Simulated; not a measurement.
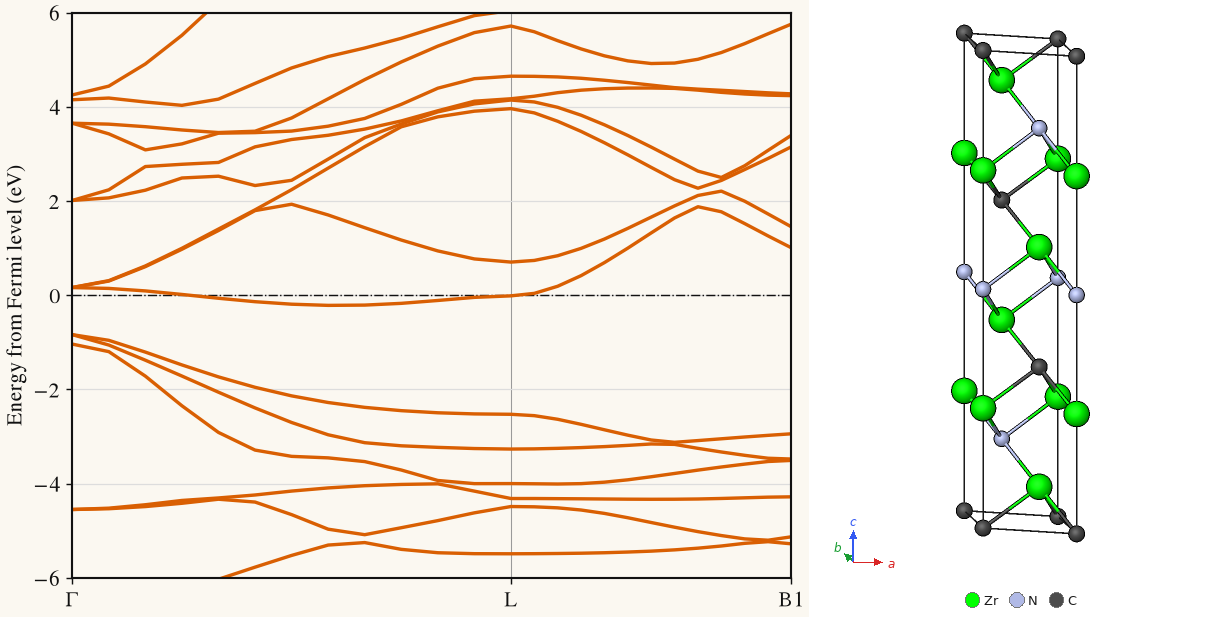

Band structure, beside the structure. Energies are counted from the Fermi level.

System: Zr2CN, space group R-3m, 4 atoms in the primitive cell.

```cif
data_structure
_symmetry_space_group_name_H-M 'P 1'
_symmetry_Int_Tables_number 1
_cell_length_a 5.6985
_cell_length_b 5.6985
_cell_length_c 5.6985
_cell_angle_alpha 33.557
_cell_angle_beta 33.557
_cell_angle_gamma 33.557
_cell_volume 50.36
loop_
_atom_site_label
_atom_site_type_symbol
_atom_site_fract_x
_atom_site_fract_y
_atom_site_fract_z
_atom_site_occupancy
Zr1 Zr 0.25093 0.25093 0.25093 1
Zr2 Zr 0.74907 0.74907 0.74907 1
N1 N 0.50000 0.50000 0.50000 1
C1 C 0.00000 0.00000 0.00000 1
```

PBEsol, PAW data sets made for the crystal, no spin polarisation, no spin-orbit coupling, 9×9×9 k mesh, Fermi-Dirac smearing of 0.05 eV.

> Does this material conduct, going by its bands?

A metal: 1 band crosses the Fermi level along this path.

> Which levels at Γ lie nearest to the Fermi level?

At Γ the nearest levels lie 0.84 eV below and 0.16 eV above the Fermi level.

The cell is at −6 GPa in this functional. The cell comes from a database of computed structures, and whether it is the stable form of this composition wasn't checked. Bands are joined in order of energy, so crossings between the computed points show as kinks or gaps. In reduced coordinates of the cell that was run, L is (0.5, 0, 0) and B1 is (0.5, 0.187, −0.187).

The PBEsol band structure behind this (4 atoms in its input) needed 14 s of wall time on 2 threads of Arm Neoverse V2, with a peak memory of 0.74 GiB. Command: `dft run input.yaml --threads 2 --pin off --max-ram 8192MiB --backend cpu --events-out ev --progress --plain --runs-dir out`. The host was shared, and the program was a development build.
